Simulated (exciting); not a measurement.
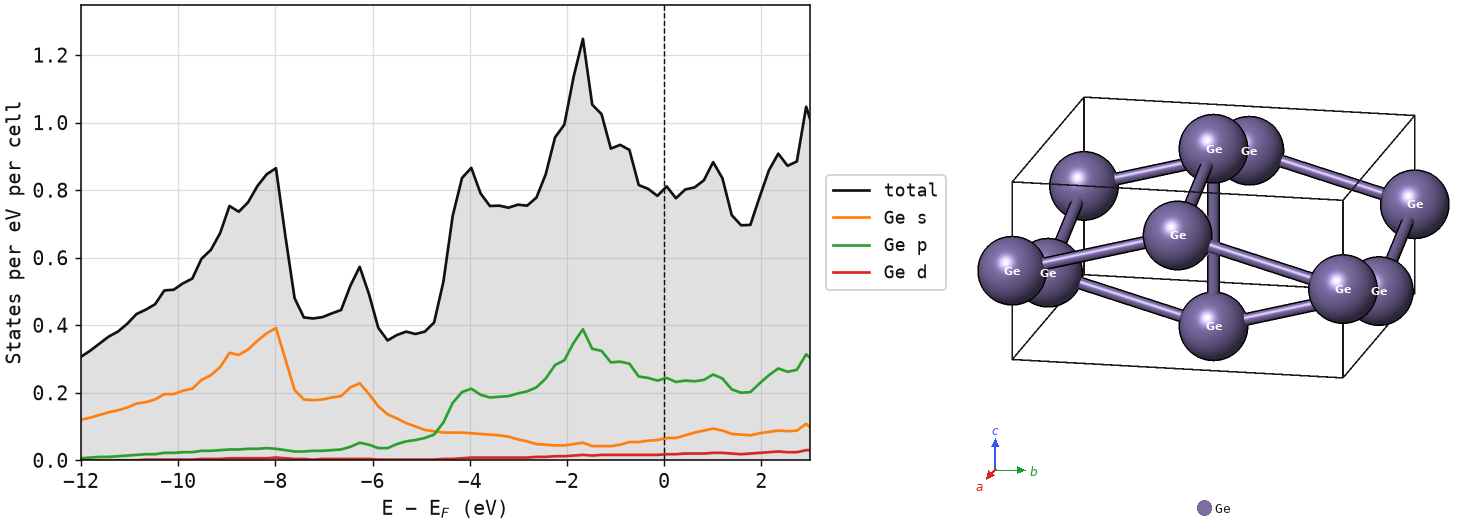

Density of states, beside the structure. Energies are counted from the Fermi level. The partial curves are projected inside the muffin-tin spheres; the rest of the total lies in parts that aren't drawn and between the spheres.

System: Ge, space group I4_1/amd (No. 141), 2 atoms in the primitive cell.

```
Ge
1.0
     3.89984    0.00000    0.00000
    -2.89838    2.60924    0.00000
    -0.50073   -1.30462    3.64088
Ge
2
Cartesian
  0.5007 1.3046 0.0000
  -1.4492 1.3046 1.8204
```

Method: BLYP with TS dispersion, all-electron LAPW+lo, shipped species files, valence relativity iora*, no spin polarisation, no spin-orbit coupling, 11×11×11 k mesh in the self-consistent step, Fermi-Dirac smearing of 0.027 eV (exciting sodium).

### Metal or insulator, and how many states lie at the Fermi level?

It is a metal. The density of states at the Fermi level is about 0.79 per eV and cell (mean within 0.25 eV), or 0.4 per atom.

The density of states comes from the program's own step for it, whose mesh and broadening can differ from those of the self-consistent step. This isn't the form of Ge at room conditions, which is diamond.

Timing: the exciting run behind this (2 atoms in its input) took 5.1 min of wall time on one thread of Arm Neoverse V1. The host was shared, so the time is rough.
